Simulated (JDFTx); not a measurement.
**Energy of Au along an even scaling of the cell**

System: Au (Fm-3m, 1 atom in the cell).
Method: Kohn-Sham DFT of a periodic cell, PBE, PseudoDojo-SR-PBE-0.5-standard, no spin polarisation (JDFTx 1.7.0 (patched build)).

The 7 runs differ only in the geometry, by an even scaling of the cell at fixed fractional positions. The structure derives from an entry of the Crystallography Open Database.

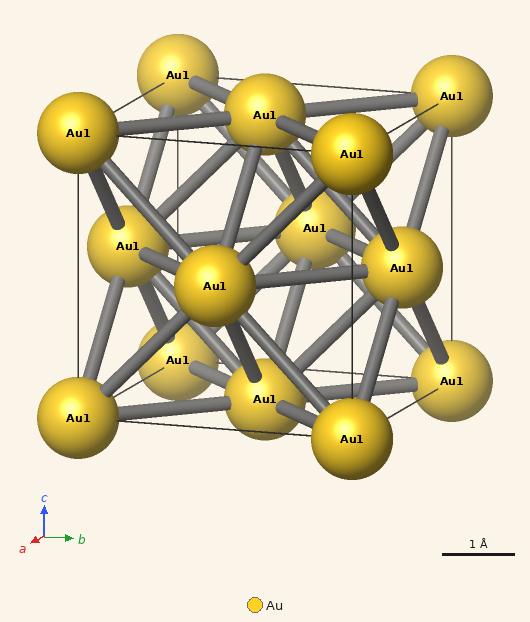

Figure 1. The structure of run 4 (ball-and-stick view of the cell 4 times as large as that of the calculation, set on its symmetry axes, seen slightly off an axis; atoms are numbered from 1 in the order of the input).

### Input of run 4
```
lattice \
    0.0000000000     3.8455926636     3.8455926636 \
    3.8455926636     0.0000000000     3.8455926636 \
    3.8455926636     3.8455926636     0.0000000000
coords-type Lattice
ion Au     0.0000000000     0.0000000000     0.0000000000 1

ion-species pseudo/Au.upf
elec-cutoff 38
elec-ex-corr gga-PBE
kpoint-folding 11 11 11
elec-smearing Fermi 0.0018374661
elec-n-bands 15
electronic-SCF nIterations 100 energyDiffThreshold 1e-08
electronic-minimize nIterations 30 energyDiffThreshold 1e-7
forces-output-coords Cartesian

dump-name run.$VAR
dump End Ecomponents EigStats BandEigs Kpoints Forces Stress
```

Command:
```bash
jdftx -c 1 -i Au.in -o Au.out
```

Lattice vectors (Å) and fractional positions of run 4:
```
   0.000000    2.035000    2.035000
   2.035000    0.000000    2.035000
   2.035000    2.035000    0.000000
Au  0.000000  0.000000  0.000000
```

Run 5 differs from it as follows:
```diff
-    0.0000000000     3.8455926636     3.8455926636 \
-    3.8455926636     0.0000000000     3.8455926636 \
-    3.8455926636     3.8455926636     0.0000000000
+    0.0000000000     3.8710609070     3.8710609070 \
+    3.8710609070     0.0000000000     3.8710609070 \
+    3.8710609070     3.8710609070     0.0000000000
```

### Results, with one run withheld

```tsv
run	volume per atom (Å³)	free energy per atom, from the lowest run given (meV)	pressure (GPa)
1	15.843	140.32	24.93
2	16.181	93.79	19.45
3	16.518	58.08	14.64
4	16.855	31.91	10.37
5	17.192	?	?
6	17.529	3.81	3.31
7	17.866	0.00	0.37
```

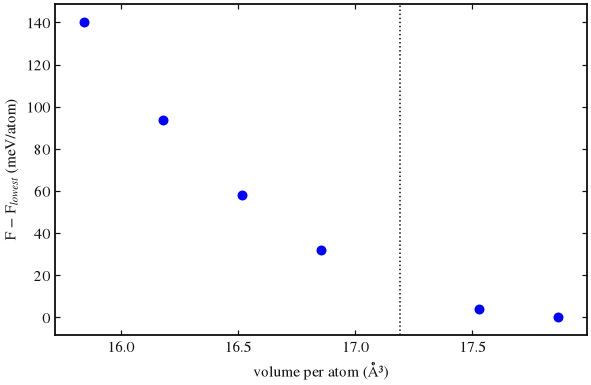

Figure 2. Free energy per atom of the runs given; the dotted line marks run 5.

What should run 5 give?

A cubic polynomial in V^(−2/3) (the Birch–Murnaghan form), fitted to the 6 runs given, misses them by at most 0.03 meV per atom. With x = V^(−2/3) − 0.15261 Å⁻², it reads F = 37.437 + 11673 x + 9.3813e+05 x² + 4.51e+06 x³ (meV per atom). At run 5 it gives 14.14 meV per atom, and the run itself gives 14.15. The slope of the fit gives a pressure −dF/dV of 6.61 GPa there, and the run prints 6.63 GPa. The fit has no minimum inside this range.

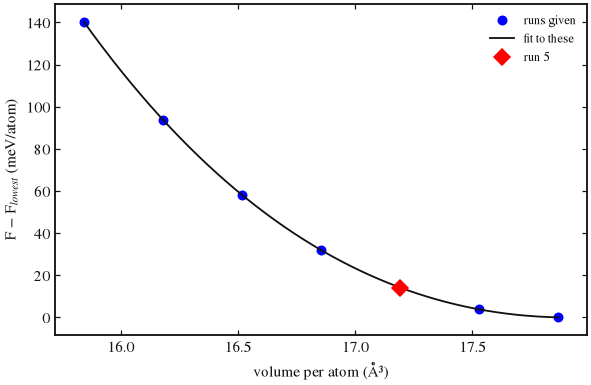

Figure 3. The fit and the withheld run.

### Some lines of the output (run 5)
```
[...]
unit cell volume = 116.017
     Etot =     -137.8954999377520778
        F =     -137.8955420937745657
	HOMO-LUMO gap: +0.009781
	Optical gap  : +0.077000 at state 34 ( [ +0.000000 +0.454545 +0.454545 ] spin 0 )
```

Notes: Spin–orbit coupling is left out, which matters for Au.

Time and hardware: 7 timed runs behind this (PBE equation of state) needed 24 to 30 s of wall time each (median 26 s), on one thread of Arm Neoverse V1. The hosts were shared, so the times are rough.
